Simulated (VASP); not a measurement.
## MnS: 7 runs along one coordinate

System: MnS (P6₃mc, 4 atoms in the cell).
Method: Kohn-Sham DFT of a periodic cell, PBE, VASP PAW PBE potentials, recommended, spin-polarised (VASP 6.6.1).

The 7 runs differ only in the geometry, by an even scaling of the cell at fixed fractional positions. The structure derives from a Materials Project entry.

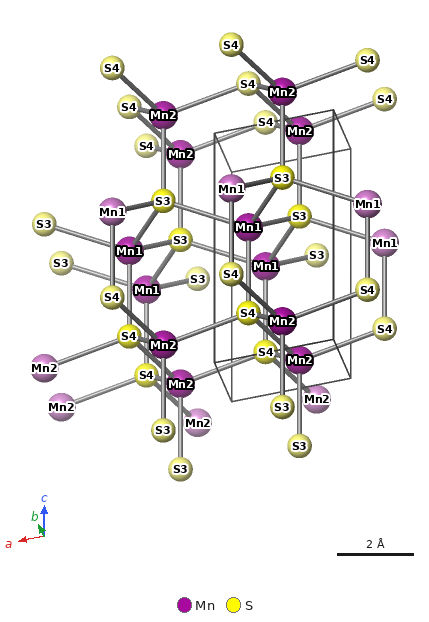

Figure 1. The structure of run 4 (ball-and-stick view of the cell of the calculation, repeated 2 × 2 × 1, seen at an oblique angle; neighbours outside the cell are drawn fainter; atoms are numbered from 1 in the order of the input).

## INCAR of run 4
```
SYSTEM = MnS
PREC = Accurate
ENCUT = 520
EDIFF = 1E-7
ISMEAR = -1
SIGMA = 0.05
LREAL = .False.
LASPH = .True.
NELM = 150
ALGO = Normal
ISIF = 2
LWAVE = .False.
LCHARG = .False.
ISPIN = 2
MAGMOM = 4 4 0 0
LORBIT = 11
LMAXMIX = 4
GGA = PE
NBANDS = 31
```

## KPOINTS of run 4
```
regular mesh
0
Gamma
  8 8 4
  0 0 0
```

## POSCAR of run 4
```
MnS
1.0
    3.9535769233      0.0000000000      0.0000000000
   -1.9767884617      3.4238980514      0.0000000000
    0.0000000000      0.0000000000      6.3425288600
Mn S
2 2
Direct
    0.6666666667      0.3333333333      0.4988446700
    0.3333333333      0.6666666667      0.9988446700
    0.3333333333      0.6666666667      0.6261543000
    0.6666666667      0.3333333333      0.1261543000
```

Command:
```bash
cat potpaw_PBE.64/Mn_pv/POTCAR potpaw_PBE.64/S/POTCAR > POTCAR
mpirun -np 1 vasp_std > vasp.out
```

Lattice vectors (Å) and fractional positions of run 4:
```
   3.953577    0.000000    0.000000
  -1.976788    3.423898    0.000000
   0.000000    0.000000    6.342529
Mn  0.666667  0.333333  0.498845
Mn  0.333333  0.666667  0.998845
S   0.333333  0.666667  0.626154
S   0.666667  0.333333  0.126154
```

Run 3 has the same physical settings and fractional positions; its lattice vectors (Å) are:
```
   3.927042    0.000000    0.000000
  -1.963521    3.400918    0.000000
   0.000000    0.000000    6.299960
```

## Results, with one run withheld

| run | volume per atom (Å³) | free energy per atom, from the lowest run given (meV) | pressure (GPa) |
| --- | --- | --- | --- |
| 1 | 20.176 | 46.92 | 6.45 |
| 2 | 20.606 | 31.06 | 5.27 |
| 3 | 21.035 | ? | ? |
| 4 | 21.464 | 9.22 | 2.79 |
| 5 | 21.893 | 3.17 | 1.64 |
| 6 | 22.323 | 0.13 | 0.54 |
| 7 | 22.752 | 0.00 | −0.53 |

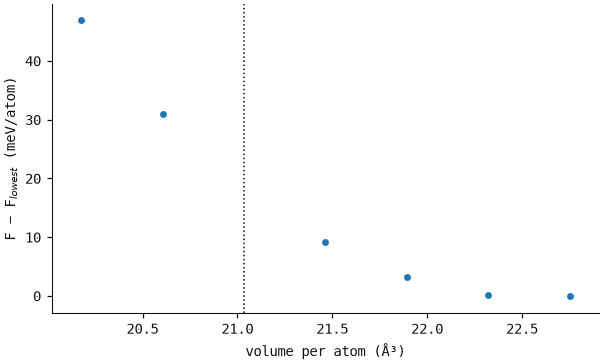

Figure 2. Free energy per atom of the runs given; the dotted line marks run 3.

Estimate the energy of run 3 from the others.

A cubic polynomial in V^(−2/3) (the Birch–Murnaghan form), fitted to the 6 runs given, misses them by at most 0.04 meV per atom. With x = V^(−2/3) − 0.12932 Å⁻², it reads F = 8.5719 + 4287.9 x + 4.9117e+05 x² − 6.5609e+06 x³ (meV per atom). At run 3 it gives 18.52 meV per atom, and the run itself gives 18.47. The slope of the fit gives a pressure −dF/dV of 4.06 GPa there, and the run prints 4.02 GPa. The fit has its minimum at 22.551 Å³ per atom, where V d²F/dV² gives 56.6 GPa. Cell shape and fractional positions are held, so this is the stiffness under even scaling; the relaxed bulk modulus wasn't computed.

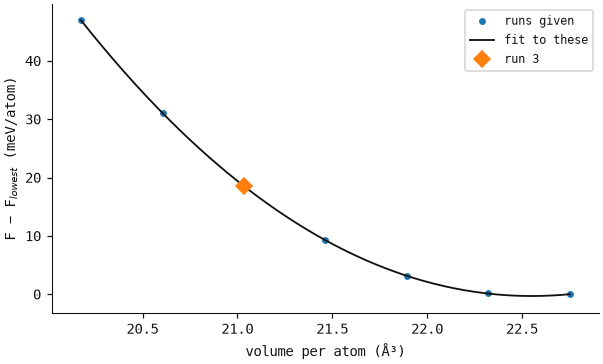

Figure 3. The fit and the withheld run.

## OSZICAR and lines of OUTCAR (run 3)
```
N       E                     dE             d eps       ncg     rms          rms(c)
DAV:   1     0.372498224589E+03    0.37250E+03   -0.20522E+04  3888   0.127E+03
DAV:   2    -0.356317639519E+01   -0.37606E+03   -0.35635E+03  3825   0.367E+02
DAV:   3    -0.298465877718E+02   -0.26283E+02   -0.25814E+02  4449   0.104E+02
DAV:   4    -0.304265726551E+02   -0.57998E+00   -0.57894E+00  4121   0.158E+01
DAV:   5    -0.304373750353E+02   -0.10802E-01   -0.10799E-01  4513   0.237E+00    0.158E+01
DAV:   6    -0.282027978229E+02    0.22346E+01   -0.13802E+01  4159   0.377E+01    0.153E+01
DAV:   7    -0.281065904013E+02    0.96207E-01   -0.23996E+00  3979   0.155E+01    0.935E+00
DAV:   8    -0.281150994093E+02   -0.85090E-02   -0.12871E-01  4443   0.265E+00    0.512E+00
DAV:   9    -0.281077291618E+02    0.73702E-02   -0.56423E-02  3941   0.177E+00    0.727E-01
DAV:  10    -0.281127980792E+02   -0.50689E-02   -0.12612E-02  4015   0.801E-01    0.227E-01
DAV:  11    -0.281132049307E+02   -0.40685E-03   -0.14927E-03  4258   0.226E-01    0.172E-01
DAV:  12    -0.281134105011E+02   -0.20557E-03   -0.29390E-04  4106   0.105E-01    0.127E-01
DAV:  13    -0.281134465262E+02   -0.36025E-04   -0.34122E-05  4084   0.478E-02    0.925E-02
DAV:  14    -0.281135339118E+02   -0.87386E-04   -0.10098E-04  3888   0.567E-02    0.231E-02
DAV:  15    -0.281135385199E+02   -0.46080E-05   -0.59899E-06  4538   0.177E-02    0.563E-03
DAV:  16    -0.281135393788E+02   -0.85894E-06   -0.69937E-07  3968   0.484E-03    0.285E-03
DAV:  17    -0.281135401210E+02   -0.74217E-06   -0.66174E-07  3927   0.342E-03    0.174E-03
DAV:  18    -0.281135401529E+02   -0.31930E-07   -0.65265E-08  3288   0.120E-03
   1 F= -.28113540E+02 E0= -.28106590E+02  d E =-.139008E-01  mag=     9.7895
[... from OUTCAR:]
  free energy    TOTEN  =       -28.11354015 eV
  energy without entropy =      -28.09963933  energy(sigma->0) =      -28.10658974
 E-fermi :   4.9325     XC(G=0):  -9.5022     alpha+bet : -9.7628
  free  energy   TOTEN  =       -28.1135401529 eV
  energy  without entropy=      -28.0996393311  energy(sigma->0) =      -28.10658974
```

Wall times with 4 atoms in the input: PBE single point, 3.2 min; PBE equation of state (6 runs), 2.9 to 3.9 min each. They ran on one MPI rank of Intel Xeon Platinum 8488C (Sapphire Rapids). Each time covers all that its run computed. The hosts were shared with other jobs.
